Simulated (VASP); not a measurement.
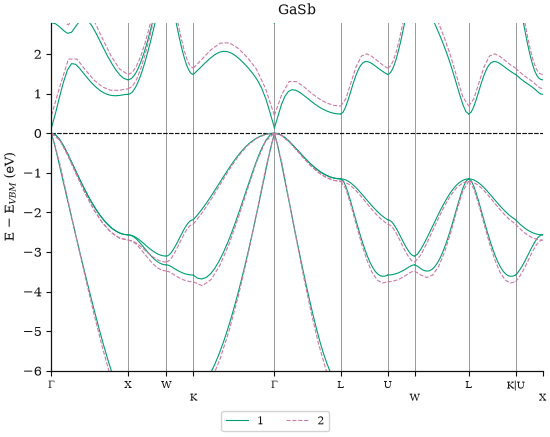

Band structures of zincblende GaSb, space group F-43m (No. 216), 2 atoms in the primitive cell (cubic a = 6.118 Å), by two methods on the same cell. Each is counted from its own valence-band top.

### Which curve is which? The methods: RPBE, r2SCAN.

1 is RPBE; 2 is r2SCAN. RPBE gives a gap of 0.13 eV along the path and r2SCAN gives a gap of 0.45 eV along the path.

Settings. RPBE: VASP PAW PBE potentials, release 64 (Sb, Ga_d), no spin polarisation, no spin-orbit coupling, 8×8×8 k mesh, 520 eV cutoff, Fermi-Dirac smearing of 0.05 eV (VASP 6.6.1). r2SCAN: VASP PAW PBE potentials, release 64 (Sb, Ga_d), no spin polarisation, no spin-orbit coupling, 8×8×8 k mesh, 520 eV cutoff, Fermi-Dirac smearing of 0.05 eV (VASP 6.6.1).

The cell is at 0 GPa in r2SCAN and 4 GPa in RPBE. The PAW data sets were made with another functional. LDA, GGA and most meta-GGA functionals understate gaps. Spin-orbit coupling is left out, which matters for Sb.

Wall times with 2 atoms in the input: RPBE band structure, 27 s on one MPI rank of Intel Xeon 6975P-C (Granite Rapids); r2SCAN band structure, 2 min on one MPI rank of Intel Xeon Platinum 8488C (Sapphire Rapids). Each time covers all that its run computed. The hosts were shared with other jobs, which can slow a run.
